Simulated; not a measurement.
**Energy of WC along a shift of atoms along one path**

System: WC (P3m1, 2 atoms in the cell).
Method: DFT PBEsol, scalar-relativistic, plane waves, PAW, no spin polarisation.

The 5 runs differ only in the geometry, by a shift of atoms along one path in a fixed cell. The shift s is measured from run 3: C2 moves along the Cartesian direction (0.00, 0.00, 1.00), and W1 with it in fixed proportion. The structure derives from an entry of the Crystallography Open Database.

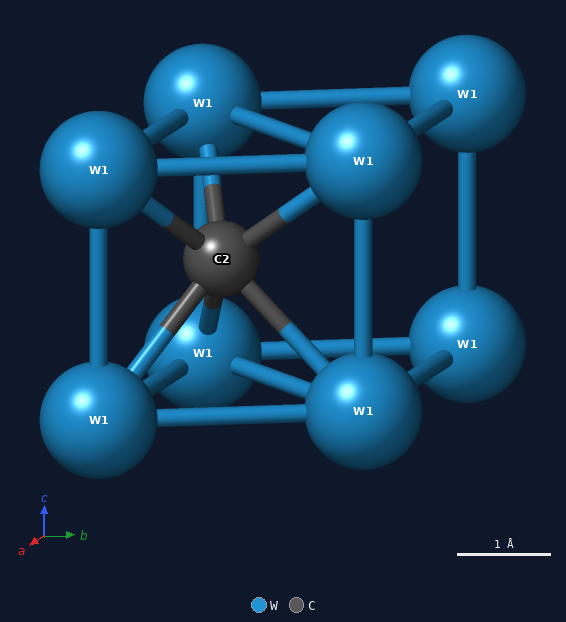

Figure 1. The structure of run 3 (ball-and-stick view of the cell of the calculation, seen slightly off an axis; atoms are numbered from 1 in the order of the input). An atom can appear more than once, as a periodic image.

## Input of run 3
```yaml
crystal:
  lattice:
    - [2.898413667, 0.0, 0.0]
    - [-1.4492068335, 2.5100998663, 0.0]
    - [0.0, 0.0, 2.8276119036]
  atoms:
    - { symbol: W, position: [0.0, 0.0, -0.0025993926] }
    - { symbol: C, position: [0.6666666667, 0.3333333333, 0.5397862238] }
basis:
  ecutwfc: 420
kpoints:
  mp_grid: { grid: [24, 24, 22] }
hamiltonian:
  xc: pbesol
scf:
  occupations: { method: gaussian, width: 0.15 }
output:
  forces: true
  stress: true
  eigenvalues: true
```

Command:
```bash
dft run input.yaml --threads 2 --pin off --max-ram 5120MiB --backend cpu --events-out ev --progress --plain --runs-dir out
```

Run 4 differs from it as follows:
```diff
-    - { symbol: W, position: [0.0, 0.0, -0.0025993926] }
-    - { symbol: C, position: [0.6666666667, 0.3333333333, 0.5397862238] }
+    - { symbol: W, position: [0.0, 0.0, -0.004332321] }
+    - { symbol: C, position: [0.6666666667, 0.3333333333, 0.566310373] }
```

## Results, with one run withheld

```tsv
run	shift s of C2 (Å)	free energy per atom, from the lowest run given (meV)	pressure (GPa)	force along the path (eV/Å)
1	−0.2625	88.66	5.86	2.581
2	−0.0750	0.00	0.41	−0.617
3	0.0000	46.78	3.31	−1.893
4	0.0750	?	?	?
5	0.1500	297.61	17.74	−4.885
```

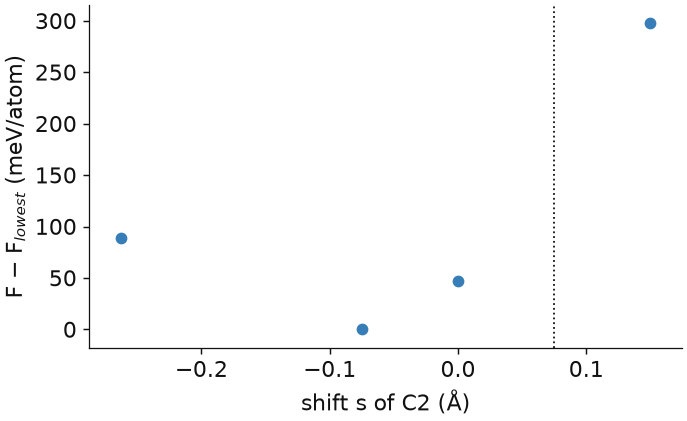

Figure 2. Free energy per atom of the runs given; the dotted line marks run 4.

Estimate the energy of run 4 from the others.

A quadratic polynomial in the coordinate, fitted to the 4 runs given, misses them by at most 1.78 meV per atom. With x = s + 0.0469, it reads F = 11.367 + 587.12 x + 4391.6 x² (meV per atom). At run 4 it gives 148.19 meV per atom, and the run itself gives 143.92. The slope of the fit gives a force −dF/ds of −3.316 eV/Å along the path (summed over the atoms that move), and the printed forces give −3.322 eV/Å. The fit has its minimum at s = −0.1137 Å.

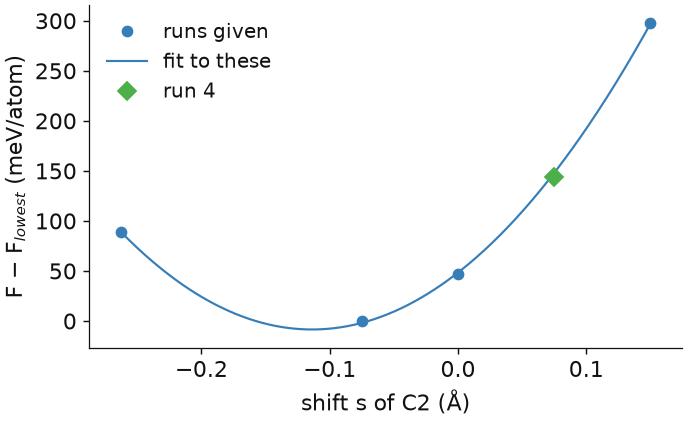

Figure 3. The fit and the withheld run.

## Output, shortened to warnings, some set-up lines, iterations and results (run 4)
```
Basis set: ecut = 420 eV, 405 PW (Γ), exchange–correlation on 40×40×40 points (8 copies of the dense FFT grid, shifted against one another)
Symmetry: 6 space group operations
k-points: 1212 of 12672 (time reversal used)
Initial density: superposition of atomic densities (neutral atoms: chi_scale 0, normalization atom), corrected by the library's trained network
[...]
SCF iter   1: F=—  HF=-10503.436665 eV  |F-HF|=—  |Δ(HF+E_count)|=         —  Δρ=1.23e-2  dr2=2.74e-2  ethr=1.77e-3  ⟨swp⟩=5.1  Hψ=76318  notcnv=0
SCF iter   2: F=—  HF=-10503.434471 eV  |F-HF|=—  |Δ(HF+E_count)|=   2.19e-3  Δρ=7.82e-3  dr2=1.27e-2  ethr=1.52e-4  ⟨swp⟩=1.0  Hψ=25452  notcnv=0
SCF iter   3: F=—  HF=-10503.431994 eV  |F-HF|=—  |Δ(HF+E_count)|=   2.48e-3  Δρ=8.73e-4  dr2=1.03e-4  ethr=7.05e-5  ⟨swp⟩=2.1  Hψ=20157  notcnv=0
SCF iter   4: F=—  HF=-10503.431947 eV  |F-HF|=—  |Δ(HF+E_count)|=   4.72e-5  Δρ=2.47e-4  dr2=5.86e-6  ethr=5.72e-7  ⟨swp⟩=2.2  Hψ=24756  notcnv=0
SCF iter   5: F=—  HF=-10503.431940 eV  |F-HF|=—  |Δ(HF+E_count)|=   6.55e-6  Δρ=5.92e-5  dr2=5.58e-7  ethr=3.26e-8  ⟨swp⟩=2.0  Hψ=20737  notcnv=0
SCF iter   6: F=-10503.431940 eV  HF=-10503.431940 eV  |F-HF|=1.50e-8  |Δ(HF+E_count)|=   1.46e-7  Δρ=1.19e-5  dr2=2.28e-8  ethr=5.56e-10  ⟨swp⟩=6.1  Hψ=77412  notcnv=0
SCF 1 converged in 6 iterations: F = -10503.431940 eV  dr2 = 2.28e-8
SCF converged after 6 iterations
Free energy (F): -10503.431940 eV
Harris-Foulkes:  -10503.431940 eV  (|F-HF|=1.50e-8)
Internal energy: -10503.428639 eV  (E = F + TS)
E sigma→0 (E₀):  -10503.430289 eV
Entropy (-TS):   -0.003301 eV (-1.651 meV/atom)
Fermi energy:    20.724131 eV
--- Per-component energies (eV) ---
  E_band       = -57.140176
  E_kinetic    = 543.847157
  E_local      = -671.563810  (includes V_loc(G=0)·N_el)
  E_nonlocal   = 28.758442
  E_hartree    = 238.063433
  E_xc         = -315.013913
  E_vxc        = -300.667235  (∫ρ·V_xc dr)
  E_paw        = -8531.126632  (= ΣΔE_a)
  E_vpaw       = -133.637936  (= ΣTr[D̂ρ^β])
  E_aug_tail   = -0.000044  (compensation charges beyond the density's cutoff)
  E_ewald      = -1796.636164
  E_core_change = 0.242893  (= ΣΔE_core)
  E_smearing   = -0.003301  (= −TS)
  E_closure    = -0.000000  (closes the sum)
  Σ components = -10503.431940   (vs F -10503.431940, Δ=0.00e0)
--- Forces (eV/Å), atoms counted from 1 ---
  atom   1  W      0.00000000    -0.00000000     3.11869989
  atom   2  C     -0.00000000    -0.00000000    -3.11863227
  max |Σ_I F_I| component: 6.76e-5 eV/Å
--- Stress (GPa, compression-positive) ---
        8.278746       0.000000      -0.000000
        0.000000       8.278746       0.000000
       -0.000000       0.000000      10.836581
  P = ⅓ Tr σ = 9.1314 GPa (91.314 kbar)
```

Notes: Spin–orbit coupling is left out, which matters for W.

Timing: 5 timed runs behind this (PBEsol single point; inputs of 2 atoms) took 14 to 20 s of wall time each (median 17 s), on 2 threads of Intel Xeon Platinum 8259CL (Skylake/Cascade Lake). The hosts were shared, and the program was a development build.
